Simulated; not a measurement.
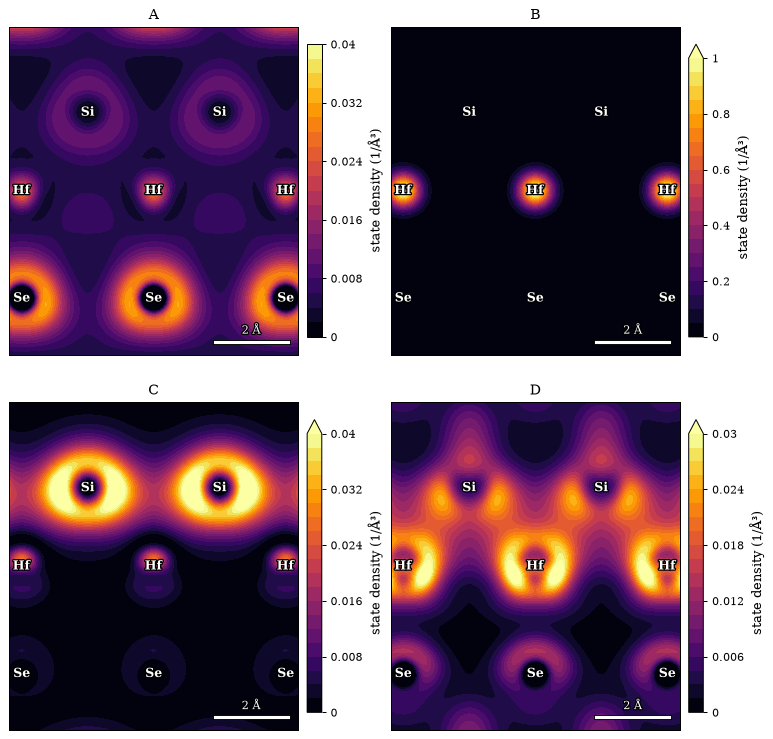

HfSiSe: densities of the states in four energy windows, on the (010) plane of the conventional cell.

Space group P4/nmm; not relaxed (largest force 0.6 eV/Å); the calculation finds a residual pressure of about −2 GPa at this fixed cell.

Computed with DFT r2SCAN, scalar-relativistic, plane waves, PAW.

In a PAW calculation such maps are meaningful between the atoms, not at the nuclei.

Q: The windows, about the Fermi level, are −13.23 to −13.09 eV, −12.3 to −8.2 eV, −8.2 to −4.1 eV and −1.2 to 0.0 eV. Which panel shows which?

A: Panel A: −8.2 to −4.1 eV, the middle third of the occupied valence band, mainly Se 4p (50 %), Hf 5d (15 %) and Si 3p (15 %).
Panel B: −13.23 to −13.09 eV, a separate group of bands (semicore or deep states), mainly Hf 4f (over 95 %).
Panel C: −12.3 to −8.2 eV, the lower third of the occupied valence band, mainly Si 3s (50 %), Si 3p (25 %) and Hf 5d (10 %).
Panel D: −1.2 to 0.0 eV, the filled states just under the Fermi level, mainly Hf 5d (50 %), Si 3p (30 %) and Se 4p (10 %).
The characters are Löwdin shares on a minimal set of atomic orbitals.

The run took 20 s on 2 threads of Intel(R) Xeon(R) Processor @ 2.70GHz, on a shared host, peak memory 0.76 GiB.
